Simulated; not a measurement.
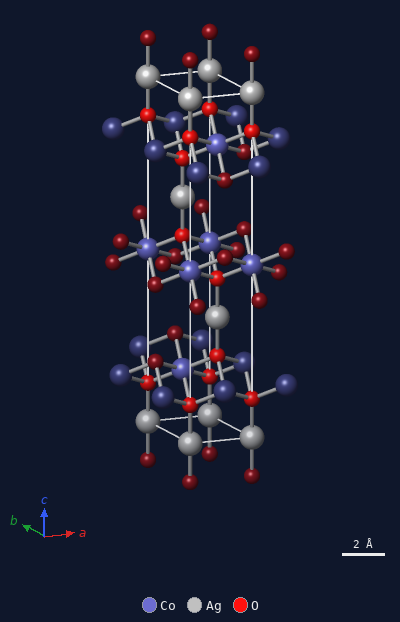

Fig. 1: The structure as given in the input (ball-and-stick view of the cell 3 times as large as that of the calculation, set on its symmetry axes, seen at an oblique angle; neighbours outside the cell are drawn fainter). Near neighbours in the crystal (not all of them lie inside the picture): Co has 6 O at 2.03 Å; Ag has 2 O at 2.10 Å; O has 1 Ag at 2.10 Å and 3 Co at 2.03 Å.

**Run report: CoAgO₂ (charge −0.5), single-point calculation**

System: CoAgO₂ (R-3m, 4 atoms in the cell, total charge −0.5).
Method: DFT PBE+U, scalar-relativistic, plane waves, PAW, Ueff = 3.32 eV on Co d, no spin polarisation.

The structure derives from a Materials Project entry.

**Output**
```
Co: projections on atomic orbitals take those of the free atom [Ne] 3s2 3p6 3d7 4s2, of charge +0.00 (hamiltonian.pseudopotentials.projection_atoms); the dataset's partial waves leave at most 1.4e-6 of an orbital's norm unspanned inside its sphere
Ag: projections on atomic orbitals take those of the free atom [Ar 3d10] 4s2 4p6 4d10 5s1, of charge +0.00 (hamiltonian.pseudopotentials.projection_atoms); the dataset's partial waves leave at most 1.2e-5 of an orbital's norm unspanned inside its sphere
O: projections on atomic orbitals take those of the free atom [He] 2s2 2p4, of charge +0.00 (hamiltonian.pseudopotentials.projection_atoms); the dataset's partial waves leave at most 1.9e-8 of an orbital's norm unspanned inside its sphere
Engine: dft, aarch64-unknown-linux-gnu
Pseudopotentials: kind: paw
Pseudopotential: Co, paw, valence charge 17, recommended cutoff 420 eV (normal), Co.paw
Pseudopotential: Ag, paw, valence charge 19, recommended cutoff 420 eV (normal), Ag.paw
Pseudopotential: O, paw, valence charge 6, recommended cutoff 420 eV (normal), O.paw
Functional definition: PBE
  parameter kappa = 0.804
  parameter beta = 0.06672455060314922
  exchange = pbe_x(kappa = kappa, mu = beta*pi^2/3)
  correlation = pbe_c(beta = beta)
Crystal: 4 atoms, lattice volume = 49.702 Å³
Basis set: ecut = 420 eV, 939 PW (Γ), exchange–correlation on 90×90×90 points (8 copies of the dense FFT grid, shifted against one another)
Bands: 30, of which v1, the nominal top of the filled ones, is band 24 counted from 1 (23 counted from 0)
Symmetry: 12 space group operations
Space group: R-3m (ITA 166), of the structure as read, at distance tolerance 3.7e-5 Å
k-points: 189 of 1728
Non-local potential: Co, projectors of the file, l = 0: 3, l = 1: 2, l = 2: 3, l = 3: 1
Non-local potential: Ag, projectors of the file, l = 0: 3, l = 1: 2, l = 2: 2, l = 3: 1
Non-local potential: O, projectors of the file, l = 0: 2, l = 1: 2, l = 2: 1
PAW form: soft (Blöchl's): semilocal exchange-correlation on the pseudo side does not see the compensation charge
PAW one-centre angular grid: Co, 590 points (default); XC on 64 Gauss nodes
PAW one-centre angular grid: Ag, 590 points (default); XC on 64 Gauss nodes
PAW one-centre angular grid: O, 110 points (default); XC on 64 Gauss nodes
Initial density: superposition of atomic densities (chi_scale 0.1, normalization cell, long waves of neutral atoms scaled as one to the charged cell's electrons under a Hubbard term (reshape's long-wave potential 0.66 eV rms, cloud 2.11 Å wide))
Initial wavefunctions: pseudopotential atomic-orbital guess
Functional: x = pbe(κ = 0.804, μ = 0.2195149727645171), c = pbe(β = 0.06672455060314922)
SCF iter   1: F=—  HF=-13842.177529 eV  |F-HF|=—  |Δ(HF+E_count)|=         —  Δρ=2.04e-1  dr2=1.91e1  ethr=3.10e-3  ⟨swp⟩=5.6  Hψ=19948  notcnv=0
preconditioner: auto → Kerker (q_TF=auto, 2.717 Å⁻¹)  [metal: Δε(μ)=0.013 eV  Ē_g=10.584 eV  σ=0.050 eV  W_gap=0.15  n_scr=16 (ndim 8)  ℏωp=30.0 eV  f_vac=0.001  D(μ)=1.61/eV (n_scr^D=10)]
SCF iter   2: F=—  HF=-13843.670268 eV  |F-HF|=—  |Δ(HF+E_count)|=    1.49e0  Δρ=2.89e-1  dr2=2.67e1  ethr=3.10e-3  ⟨swp⟩=3.1  Hψ=13719  notcnv=0  defer=248
SCF iter   3: F=—  HF=-13841.227309 eV  |F-HF|=—  |Δ(HF+E_count)|=    2.44e0  Δρ=8.72e-2  dr2=1.35e0  ethr=3.10e-3  ⟨swp⟩=3.0  Hψ=13146  notcnv=0  defer=229
SCF iter   4: F=—  HF=-13841.541322 eV  |F-HF|=—  |Δ(HF+E_count)|=   3.14e-1  Δρ=3.30e-2  dr2=2.05e-1  ethr=2.78e-3  ⟨swp⟩=2.0  Hψ=8651  notcnv=0  defer=249
SCF iter   5: F=—  HF=-13841.639303 eV  |F-HF|=—  |Δ(HF+E_count)|=   9.80e-2  Δρ=9.49e-3  dr2=9.03e-2  ethr=4.24e-4  ⟨swp⟩=2.0  Hψ=12267  notcnv=0  defer=248
SCF iter   6: F=—  HF=-13841.639704 eV  |F-HF|=—  |Δ(HF+E_count)|=   4.02e-4  Δρ=1.07e-2  dr2=7.48e-2  ethr=1.86e-4  ⟨swp⟩=2.0  Hψ=7244  notcnv=0  defer=247
SCF iter   7: F=—  HF=-13841.632702 eV  |F-HF|=—  |Δ(HF+E_count)|=   7.00e-3  Δρ=4.28e-3  dr2=1.12e-2  ethr=1.54e-4  ⟨swp⟩=2.0  Hψ=6886  notcnv=0  defer=247
SCF iter   8: F=—  HF=-13841.631822 eV  |F-HF|=—  |Δ(HF+E_count)|=   8.80e-4  Δρ=1.58e-3  dr2=1.26e-3  ethr=2.30e-5  ⟨swp⟩=2.0  Hψ=8126  notcnv=0  defer=245
SCF iter   9: F=—  HF=-13841.631647 eV  |F-HF|=—  |Δ(HF+E_count)|=   1.75e-4  Δρ=7.64e-4  dr2=5.24e-4  ethr=2.59e-6  ⟨swp⟩=2.1  Hψ=7394  notcnv=0  defer=245
SCF iter  10: F=—  HF=-13841.631613 eV  |F-HF|=—  |Δ(HF+E_count)|=   3.38e-5  Δρ=4.06e-4  dr2=1.07e-4  ethr=1.08e-6  ⟨swp⟩=1.0  Hψ=5424  notcnv=0  defer=245
SCF iter  11: F=—  HF=-13841.631604 eV  |F-HF|=—  |Δ(HF+E_count)|=   9.54e-6  Δρ=1.16e-4  dr2=4.72e-6  ethr=2.21e-7  ⟨swp⟩=1.0  Hψ=5427  notcnv=0  defer=245
SCF iter  12: F=—  HF=-13841.631523 eV  |F-HF|=—  |Δ(HF+E_count)|=   8.05e-5  Δρ=2.96e-5  dr2=5.20e-7  ethr=9.74e-9  ⟨swp⟩=2.2  Hψ=7214  notcnv=0  defer=245
SCF iter  13: F=—  HF=-13841.631523 eV  |F-HF|=—  |Δ(HF+E_count)|=   9.36e-8  Δρ=1.94e-5  dr2=1.77e-7  ethr=1.07e-9  ⟨swp⟩=2.4  Hψ=8143  notcnv=0  defer=245
SCF iter  14: F=-13841.631523 eV  HF=-13841.631523 eV  |F-HF|=2.23e-8  |Δ(HF+E_count)|=   5.22e-9  Δρ=6.99e-6  dr2=2.54e-8  ethr=2.06e-10  ⟨swp⟩=9.0  Hψ=21286  notcnv=0
SCF 1 converged in 14 iterations: F = -13841.631523 eV  dr2 = 2.54e-8
  greatest PAW one-centre occupation: 1.001 electrons in one spin orbital (limit 2), on the Co atom at site 0 (counted from 0), in its partial waves of l = 1
```

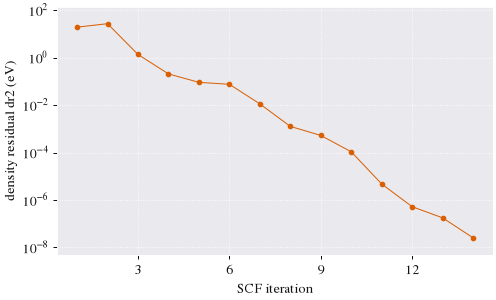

Fig. 2: Convergence of the self-consistent field: density residual dr2 against the SCF iteration. The residual falls almost steadily, with no more than small rises.

```
SCF converged after 14 iterations
Free energy (F): -13841.631523 eV
Harris-Foulkes:  -13841.631523 eV  (|F-HF|=2.23e-8)
Internal energy: -13841.629748 eV  (E = F + TS)
E sigma→0 (E₀):  -13841.630635 eV
Entropy (-TS):   -0.001776 eV (-0.444 meV/atom)
Fermi energy:    12.425709 eV
--- Per-component energies (eV) ---
  E_band       = -672.984831
  E_kinetic    = 1326.777087
  E_local      = -6801.609960  (includes V_loc(G=0)·N_el)
  E_nonlocal   = 638.596782
  E_hartree    = 2886.245664
  E_xc         = -491.244488
  E_vxc        = -628.013518  (∫ρ·V_xc dr)
  E_hubbard    = 1.655112  (on-site DFT+U / exact-exchange correction)
  E_vhub       = -9.090492  (the Hubbard potential's part of the band-sum identity)
  E_paw        = -5734.466085  (= ΣΔE_a)
  E_vpaw       = -972.150725  (= ΣTr[D̂ρ^β])
  E_aug_tail   = 0.005356  (compensation charges beyond the density's cutoff)
  E_ewald      = -5667.589215
  E_smearing   = -0.001776  (= −TS)
  E_closure    = 0.000000  (closes the sum)
  E_deformation_potential = -8.966241  (in the stress; not in F)
  Σ components = -13841.631523   (vs F -13841.631523, Δ=0.00e0)
--- Forces (eV/Å), atoms counted from 1 ---
  atom   1  Co     0.00000000     0.00000000    -0.00000000
  atom   2  Ag    -0.00000000     0.00000000     0.00000000
  atom   3  O     -0.00000000     0.00000000    -1.20501657
  atom   4  O     -0.00000000    -0.00000000     1.20501657
  max |Σ_I F_I| component: 2.22e-16 eV/Å
--- Stress (GPa, compression-positive) ---
      -13.943161      -0.000000       0.000000
        0.000000     -13.943161      -0.000000
        0.000000      -0.000000      -5.819915
  P = ⅓ Tr σ = -11.2354 GPa (-112.354 kbar)
--- Band table (eV; the first three rows and the last of 189) ---
  k-point 0: bands = ["-83.1745", "-80.2563", "-46.5132", "-46.5132", "-46.3641", "-43.7487", "-43.7014", "-43.7014", "-7.8687", "-6.5354", "4.0221", "5.8623", "6.6164", "6.6164", "7.1471", "7.1471", "8.1377", "8.1377", "8.2309", "9.3309", "9.3309", "9.3355", "9.3355", "9.4803", "12.5310", "13.5053", "13.5053", "17.0138", "18.8900", "22.5487"]
  k-point 1: bands = ["-83.1743", "-80.2559", "-46.5153", "-46.5137", "-46.3638", "-43.7482", "-43.7061", "-43.7026", "-7.8107", "-6.5267", "4.0969", "5.9891", "6.4032", "6.6459", "7.1051", "7.2233", "8.0243", "8.1455", "8.4386", "8.8226", "8.9193", "9.4820", "9.5942", "9.6912", "12.6741", "13.3468", "13.4762", "17.2921", "19.0797", "22.7938"]
  k-point 2: bands = ["-83.1738", "-80.2549", "-46.5211", "-46.5151", "-46.3630", "-43.7468", "-43.7191", "-43.7060", "-7.6470", "-6.5052", "4.3013", "5.9870", "6.2937", "6.7237", "7.0323", "7.4367", "7.6897", "8.1619", "8.2449", "8.5271", "8.7319", "9.5287", "9.7175", "9.9302", "12.8169", "13.1714", "13.4103", "17.9755", "19.5984", "23.4533"]
  k-point 188: bands = ["-83.1745", "-80.2563", "-46.5132", "-46.5132", "-46.3641", "-43.7488", "-43.7014", "-43.7014", "-7.7554", "-6.7010", "5.1220", "5.7963", "6.2521", "6.8757", "6.8757", "7.1486", "7.1486", "7.5430", "7.5430", "9.2649", "9.2649", "9.8431", "9.8431", "10.0780", "13.3875", "13.3875", "13.8407", "15.5188", "19.7664", "21.8543"]
Occupation matrices written to [file]
--- Bader charges: 4 sites ---
  site symbol  charge [e]  shift [e]
     0     Co      1.2242     0.0001
     1     Ag      0.3142     0.0003
     2      O     -1.0192     0.0001
     3      O     -1.0192     0.0001
  estimated error of the sums over rays = 3.5e-4 e
```

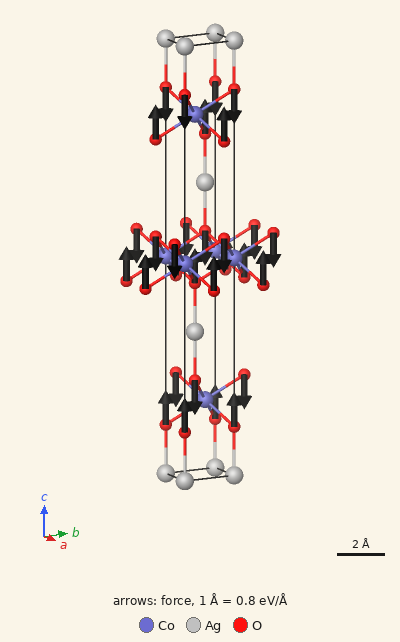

Fig. 3: Forces on the atoms as black arrows (ball-and-stick view of the cell 3 times as large as that of the calculation, set on its symmetry axes, seen slightly off an axis; bonded neighbours outside the cell are drawn too). The largest act on O3, O4 (1.21 eV/Å). Atoms are counted from 1 in the order of the input and aren't labelled in the picture. The geometry is not a stationary point of this energy.

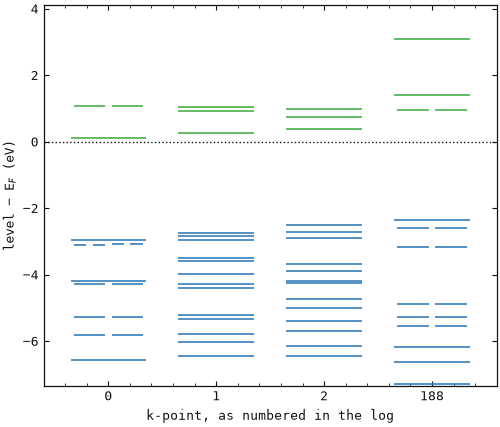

Fig. 4: Kohn–Sham levels near the Fermi level (dotted) at the few k-points that the log prints; levels within 0.02 eV of each other stand side by side. The system is metallic on the full mesh.

This output came from the following input.

**Input file**
```yaml
crystal:
  lattice:
    - [1.5147539189, 0.8745435828, 6.2531498564]
    - [-1.5147539189, 0.8745435828, 6.2531498564]
    - [0.0, -1.7490871656, 6.2531498564]
  atoms:
    - { symbol: Co, position: [0.5, 0.5, 0.5] }
    - { symbol: Ag, position: [0.0, 0.0, 0.0] }
    - { symbol: O, position: [0.887994, 0.887994, 0.887994] }
    - { symbol: O, position: [0.112006, 0.112006, 0.112006] }
total_charge: -0.5
basis:
  ecutwfc: 420
  fft_grid_basis: typed
kpoints:
  mp_grid: { grid: [12, 12, 12] }
hamiltonian:
  xc: pbe
  hubbard: { sites: [{ species: Co, l: d, u_eff: 3.32 }] }
scf:
  occupations: { method: gaussian, width: 0.05 }
output:
  forces: true
  stress: true
  eigenvalues: true
  bader: true
  write_density: true
  volumetric_format: npy
```

Run as:
```bash
dft run input.yaml --threads 1 --pin off --max-ram 2560MiB --backend cpu --events-out ev --progress --plain --runs-dir out
```

**Key numbers**

| quantity | value |
| --- | --- |
| outcome | converged |
| space group (tolerance 0.01 Å) | R-3m (166) |
| electrons treated | 48.500 |
| free energy | −13841.6315 eV |
| Fermi energy | 12.426 eV |
| gap on the k-point mesh | none (metallic) |
| pressure | −11.24 GPa |
| largest force (length of the vector) | 1.205 eV/Å |
| hardware | 1 thread of Arm Neoverse V1, 24 GiB of memory available, shared host |
| wall time | 53 s |
| peak memory | 0.69 GiB |

**Notes**

The run has no spin polarisation, so a magnetic state may lie lower.
